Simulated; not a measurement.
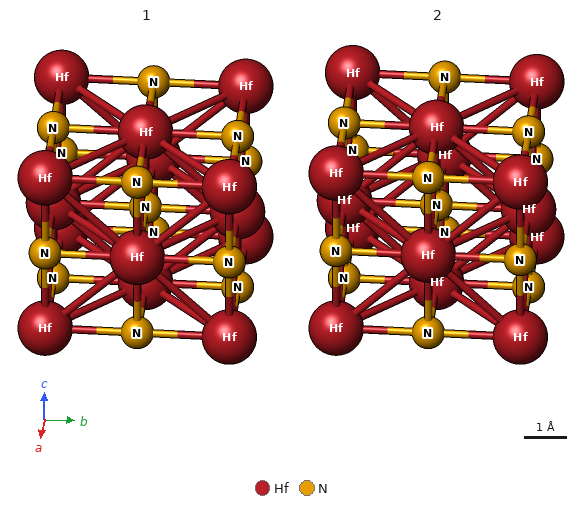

Two geometries of crystalline HfN (set up in Fm-3m): one is the relaxed structure, the other was perturbed away from it. The picture is a ball-and-stick view of the conventional cell (2 times the calculation's cell), seen from a free direction. Lengths and directions refer to the drawn axes.

The calculation used DFT PBEsol, scalar-relativistic, plane waves, PAW. Set-up: plane-wave cutoff 420 eV; k-point mesh 16 × 16 × 12; occupations gaussian; smearing width 0.1 eV; no spin polarisation.

> Which is the distorted one, and what does the distortion cost?

Structure 1 is the perturbed one. Strain along c alone, −3.0 %, is applied. Symmetry leaves the atoms no freedom, so this is a single point. Among the bonded contacts that change: Hf–N 2.251 → 2.183 to 2.251 Å, Hf–Hf 3.183 → 3.136 to 3.183 Å. The space group (tolerance 0.01 Å) goes from Fm-3m (No. 225) to I4/mmm (No. 139). It costs 22.8 meV per atom. Pressure: −0.1 GPa before, 9.9 GPa after. The principal stresses (compression positive) are 22.9 GPa along c and 3.3 GPa across it. All forces vanish by symmetry.

Time and hardware: of two of the runs behind this (PBEsol single point; inputs of 4 atoms), the shorter took 44 s of wall time and the longer 48 s, on one thread of Intel Xeon at 2.5 GHz (Skylake/Cascade Lake). The hosts were shared, and the program was a development build.
